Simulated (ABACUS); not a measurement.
# Geometry relaxation, with input and output: La (part 2 of 2)

Continued. System: La (P6₃/mmc, 2 atoms in the cell). Method: Kohn-Sham DFT of a periodic cell, BP86, PseudoDojo NC SR 0.4.1 PBE standard, no spin polarisation (ABACUS 3.10.1); cutoff 1510.23 eV, 6×6×4 k-mesh, fermi-dirac of 0.05 eV. The structure derives from an entry of the Crystallography Open Database.

Geometry of the input (Å; fractional positions):
```
3.7500  0.0000  0.0000
-1.8750  3.2476  0.0000
0.0000  0.0000  6.0700
La 0.6667  0.3333  0.7500
La 0.3333  0.6667  0.2500
```

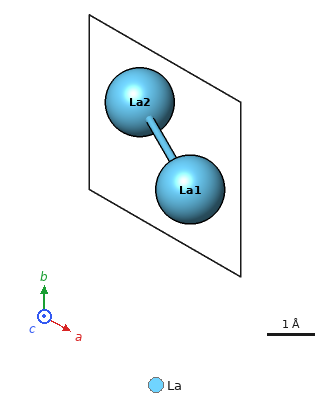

Fig. 1: The geometry at step 2 of the log (ball-and-stick view of the cell of the calculation, along the c axis; atoms are numbered from 1 in the order of the input).

## Output, continued
```
 SETUP NONLOCAL PSEUDOPOTENTIALS IN PLANE WAVE BASIS
 La non-local projectors:
 projector 1 L=0
 projector 2 L=0
 projector 3 L=1
 projector 4 L=1
 projector 5 L=2
 projector 6 L=2
 projector 7 L=3
 projector 8 L=3
      TOTAL NUMBER OF NONLOCAL PROJECTORS = 64

 Init Non-Local PseudoPotential table :
 Init Non-Local-Pseudopotential done.

                                     npwx = 9992

 Make real space PAO into reciprocal space.
       max mesh points in Pseudopotential = 1001
     dq(describe PAO in reciprocal space) = 0.01
                                    max q = 1269

 number of pseudo atomic orbitals for La is 4
WARNING: norm of atomic wavefunction # 3 of atomic type La is 0.999607, renormalized
WARNING: norm of atomic wavefunction # 4 of atomic type La is 0.997969, renormalized

 -------------------------------------------
 SELF-CONSISTENT
 -------------------------------------------
                                 init_chg = atomic

 PW ALGORITHM --------------- ION=   1  ELEC=   1--------------------------------

 Notice: Threshold on eigenvalues was too large.
 hsover_error=0.22 > DRHO=0.00716742
 Origin diag ethr = 0.01
 New diag ethr = 3.25792e-05

 Density error is 0.00325951779841
                          Error Threshold = 3.25791729203e-05
----------------------------------------------------------
     Energy           Rydberg                 eV
----------------------------------------------------------
 E_KohnSham     -140.6347160594      -1913.4334750198
 E_Harris       -140.8299417343      -1916.0896565948
 E_Fermi        0.8104985123         11.0273979877
----------------------------------------------------------

 PW ALGORITHM --------------- ION=   1  ELEC=   2--------------------------------

 Density error is 0.000162545517062
                          Error Threshold = 1.48159899928e-05
----------------------------------------------------------
     Energy           Rydberg                 eV
----------------------------------------------------------
 E_KohnSham     -140.6355009867      -1913.4441545034
 E_Harris       -140.6216704677      -1913.2559806389
 E_Fermi        0.8080146307         10.9936030447
----------------------------------------------------------

 PW ALGORITHM --------------- ION=   1  ELEC=   3--------------------------------

 Density error is 3.20516419085e-05
                          Error Threshold = 7.38843259372e-07
----------------------------------------------------------
     Energy           Rydberg                 eV
----------------------------------------------------------
 E_KohnSham     -140.6356846131      -1913.4466528696
 E_Harris       -140.6247555590      -1913.2979554590
 E_Fermi        0.8083856792         10.9986514186
----------------------------------------------------------

 PW ALGORITHM --------------- ION=   1  ELEC=   4--------------------------------

 Density error is 6.1357588096e-06
                          Error Threshold = 1.45689281402e-07
----------------------------------------------------------
     Energy           Rydberg                 eV
----------------------------------------------------------
 E_KohnSham     -140.6356921042      -1913.4467547906
 E_Harris       -140.6469204092      -1913.5995237182
 E_Fermi        0.8087535433         11.0036564659
----------------------------------------------------------

 PW ALGORITHM --------------- ION=   1  ELEC=   5--------------------------------

 Density error is 1.1920356314e-07
                          Error Threshold = 2.78898127709e-08
----------------------------------------------------------
     Energy           Rydberg                 eV
----------------------------------------------------------
 E_KohnSham     -140.6356945548      -1913.4467881332
 E_Harris       -140.6349207761      -1913.4362603337
 E_Fermi        0.8085839255         11.0013486980
----------------------------------------------------------

 PW ALGORITHM --------------- ION=   1  ELEC=   6--------------------------------

 Density error is 2.91916978271e-09
                          Error Threshold = 5.4183437791e-10
----------------------------------------------------------
     Energy           Rydberg                 eV
----------------------------------------------------------
 E_KohnSham     -140.6356948406      -1913.4467920210
 E_KS(sigma->0) -140.6343358214      -1913.4283016168
 E_Harris       -140.6358563397      -1913.4489893293
 E_band         -6.6472007842        -90.4398064150
 E_one_elec     -11.1048126051       -151.0887266522
 E_Hartree      14.6870127471        199.8270599593
 E_xc           -33.6638888641       -458.0207053911
 E_Ewald        -110.5512880801      -1504.1274391285
 E_entropy(-TS) -0.0027180383        -0.0369808084
 E_descf        0.0000000000         0.0000000000
 E_exx          0.0000000000         0.0000000000
 E_Fermi        0.8085956619         11.0015083801
----------------------------------------------------------

 charge density convergence is achieved
 final etot is -1913.446792 eV
 EFERMI = 11.00150838 eV

 STATE ENERGY(eV) AND OCCUPATIONS    NSPIN == 1
 1/6 kpoint (Cartesian) = 0.0000 0.0000 0.0000 (9921 pws)
       1       -21.8271      0.0138889
       2       -21.6344      0.0138889
       3       -6.16532      0.0138889
       4       -5.00190      0.0138889
       5       -5.00190      0.0138889
       6       -4.82483      0.0138889
       7       -4.82483      0.0138889
       8       -4.80086      0.0138889
       9        7.89266      0.0138889
      10        9.31076      0.0138889
      11        12.0626    8.43262e-12
      12        12.3370    3.48721e-14
      13        12.3370    3.48720e-14
      14        12.5323    7.01815e-16
      15        12.6319    9.58605e-17

 2/6 kpoint (Cartesian) = -0.044318 0.025587 0.0000 (9991 pws)
       1       -21.7856      0.0833333
       2       -21.6149      0.0833333
       3       -6.05474      0.0833333
       4       -5.27894      0.0833333
       5       -5.10385      0.0833333
       6       -5.08596      0.0833333
       7       -4.86330      0.0833333
       8       -4.84687      0.0833333
       9        8.57001      0.0833333
      10        9.87954      0.0833333
      11        11.3169    0.000151639
      12        11.7913    1.15026e-08
      13        12.0432    7.45466e-11
      14        12.3114    3.49047e-13
      15        12.5712    1.93448e-15

 3/6 kpoint (Cartesian) = -0.088637 0.051175 0.0000 (9982 pws)
       1       -21.6943      0.0833333
       2       -21.5822      0.0833333
       3       -5.80468      0.0833333
       4       -5.78033      0.0833333
       5       -5.60096      0.0833333
       6       -5.23797      0.0833333
       7       -4.99015      0.0833333
       8       -4.94959      0.0833333
       9        9.59929      0.0833333
      10        9.87916      0.0833333
      11        10.4616      0.0833316
      12        11.6534    1.81303e-07
      13        12.1822    4.62909e-12
      14        12.2903    5.32760e-13
      15        12.3809    8.70432e-14

 4/6 kpoint (Cartesian) = 0.13296 0.23029 0.0000 (9992 pws)
       1       -21.6384      0.0416667
       2       -21.5752      0.0416667
       3       -6.05305      0.0416667
       4       -5.82784      0.0416667
       5       -5.57088      0.0416667
       6       -5.30882      0.0416667
       7       -5.13302      0.0416667
       8       -4.99470      0.0416667
       9        9.47306      0.0416667
      10        9.89285      0.0416667
      11        9.92433      0.0416667
      12        12.2315    8.64074e-13
      13        12.2757    3.56391e-13
      14        12.2921    2.57086e-13
      15        12.4166    2.12983e-14

 5/6 kpoint (Cartesian) = -0.044318 0.076762 0.0000 (9988 pws)
       1       -21.7188      0.0833333
       2       -21.5891      0.0833333
       3       -5.85987      0.0833333
       4       -5.56132      0.0833333
       5       -5.54680      0.0833333
       6       -5.18472      0.0833333
       7       -5.00854      0.0833333
       8       -4.94344      0.0833333
       9        9.60988      0.0833333
      10        10.5603      0.0833211
      11        10.7726      0.0824855
      12        10.8670      0.0780396
      13        11.7617    2.08066e-08
      14        11.9231    8.23469e-10
      15        12.7328    7.63421e-17

 6/6 kpoint (Cartesian) = 0.13296 0.17911 0.0000 (9986 pws)
       1       -21.6391       0.166667
       2       -21.5746       0.166667
       3       -5.92165       0.166667
       4       -5.73614       0.166667
       5       -5.57751       0.166667
       6       -5.41787       0.166667
       7       -5.15396       0.166667
       8       -5.12550       0.166667
       9        10.0038       0.166667
      10        10.1830       0.166667
      11        10.3940       0.166666
      12        11.6880    1.81498e-07
      13        11.7385    6.61612e-08
      14        12.3105    7.11201e-13
      15        12.4617    3.45846e-14

------------------------------------------------------------------------------------------
 TOTAL-FORCE (eV/Angstrom)
------------------------------------------------------------------------------------------
                       La1         0.0000000000         0.0000000000         0.0000000000
                       La2         0.0000000000         0.0000000000         0.0000000000
------------------------------------------------------------------------------------------

----------------------------------------------------------------
 TOTAL-STRESS (KBAR)
----------------------------------------------------------------
        -0.5737405245         0.0000000000         0.0000000000
         0.0000000000        -0.5737405245        -0.0000000000
        -0.0000000000         0.0000000000         0.2990740720
----------------------------------------------------------------
 TOTAL-PRESSURE: -0.282802 KBAR

 --------------------------------------------
 !FINAL_ETOT_IS -1913.4467920209979184 eV
 --------------------------------------------
```

## File opt.log
```
      Step          Energy          fmax
BFGS:    0    -1913.445542        0.119170
BFGS:    1    -1913.445834        0.107619
BFGS:    2    -1913.446782        0.020436
BFGS:    3    -1913.446792        0.013410
```

## Standard output
```
ABACUS v3.10.1

               Atomic-orbital Based Ab-initio Computation at UStc

 dft_functional readin is: GGA_X_B88+GGA_C_P86
 dft_functional in pseudopot file is: PBE
 Please make sure this is what you need

%%%%%%%%%%%%%%%%%%%%%%%%%%%%%%%%%%%%%%%%%%%%%%%%%%%%%%%%%%%%%%%%%%%%%%%%%%%%%%%%%%%%%%%%%%%%%%%%%%%%%%%%%
 Warning: the number of valence electrons in pseudopotential > 3 for La: [Xe] 5d1 6s2
 Pseudopotentials with additional electrons can yield (more) accurate outcomes, but may be less efficient.
 If you're confident that your chosen pseudopotential is appropriate, you can safely ignore this warning.
%%%%%%%%%%%%%%%%%%%%%%%%%%%%%%%%%%%%%%%%%%%%%%%%%%%%%%%%%%%%%%%%%%%%%%%%%%%%%%%%%%%%%%%%%%%%%%%%%%%%%%%%%

 UNIFORM GRID DIM        : 48 * 48 * 80
 UNIFORM GRID DIM(BIG)   : 48 * 48 * 80
func,idGGA_X_B88 106
func,idGGA_C_P86 132
 ---------------------------------------------------------
 Self-consistent calculations for electrons
 ---------------------------------------------------------
 SPIN    KPOINTS         PROCESSORS  THREADS
 1       21              4           4
 ---------------------------------------------------------
 Use plane wave basis
 ---------------------------------------------------------
 ELEMENT NATOM       XC
 La      2
 ---------------------------------------------------------
 Initial plane wave basis and FFT box
 ---------------------------------------------------------
 -------------------------------------------
 SELF-CONSISTENT :
 -------------------------------------------
 START CHARGE      : atomic
 ITER       ETOT/eV          EDIFF/eV         DRHO
 DA1     -1.91343348e+03   0.00000000e+00   3.2595e-03
 DA2     -1.91344415e+03  -1.06794835e-02   1.6255e-04
 DA3     -1.91344665e+03  -2.49836621e-03   3.2052e-05
 DA4     -1.91344675e+03  -1.01921004e-04   6.1358e-06
 DA5     -1.91344679e+03  -3.33426505e-05   1.1920e-07
 DA6     -1.91344679e+03  -3.88777549e-06   2.9192e-09
----------------------------------------------------------------
 TOTAL-STRESS (KBAR)
----------------------------------------------------------------
        -0.5737405245         0.0000000000         0.0000000000
         0.0000000000        -0.5737405245        -0.0000000000
        -0.0000000000         0.0000000000         0.2990740720
----------------------------------------------------------------
 TOTAL-PRESSURE: -0.282802 KBAR
```

## Trajectory as extended XYZ (Å, eV, eV/Å), 4 frames, from step=0 to step=3
```
2
Lattice="3.7500 0.0000 0.0000 -1.8750 3.2476 0.0000 0.0000 0.0000 6.0700" Properties=species:S:1:pos:R:3:forces:R:3 step=0 energy=-1913.44554 pressure_GPa=0.31
La    1.8750    1.0825    4.5525    0.0000   0.0000   0.0000
La    0.0000    2.1651    1.5175    0.0000   0.0000   0.0000
2
Lattice="3.7513 0.0000 0.0000 -1.8757 3.2487 0.0000 0.0000 0.0000 6.0752" Properties=species:S:1:pos:R:3:forces:R:3 step=1 energy=-1913.44583 pressure_GPa=0.28
La    1.8757    1.0829    4.5564    0.0000   0.0000   0.0000
La    0.0000    2.1658    1.5188    0.0000   0.0000   0.0000
2
Lattice="3.7624 -0.0000 0.0000 -1.8812 3.2583 -0.0000 -0.0000 0.0000 6.1201" Properties=species:S:1:pos:R:3:forces:R:3 step=2 energy=-1913.44678 pressure_GPa=-0.06
La    1.8812    1.0861    4.5900    0.0000   0.0000   0.0000
La    0.0000    2.1722    1.5300    0.0000   0.0000   0.0000
2
Lattice="3.7607 0.0000 -0.0000 -1.8803 3.2568 -0.0000 -0.0000 -0.0000 6.1149" Properties=species:S:1:pos:R:3:forces:R:3 step=3 energy=-1913.44679 pressure_GPa=-0.03
La    1.8803    1.0856    4.5862    0.0000   0.0000   0.0000
La    0.0000    2.1712    1.5287    0.0000   0.0000   0.0000
```

## Results in brief

- outcome: converged
- space group (tolerance 0.01 Å): P6₃/mmc (194)
- electrons treated: 22
- free energy: −1913.4468 eV
- Fermi energy: 11.002 eV
- gap on the k-point mesh: none (metallic)
- pressure: −0.03 GPa
- final volume: 74.89 Å³
- largest force (length of the vector) at the end: under 0.001 eV/Å
- final cell: a = 3.761 Å, b = 3.761 Å, c = 6.115 Å, α = 90.00°, β = 90.00°, γ = 120.00°
- hardware: 4 threads of Intel Xeon (Granite Rapids), 16 GiB of memory available, shared host
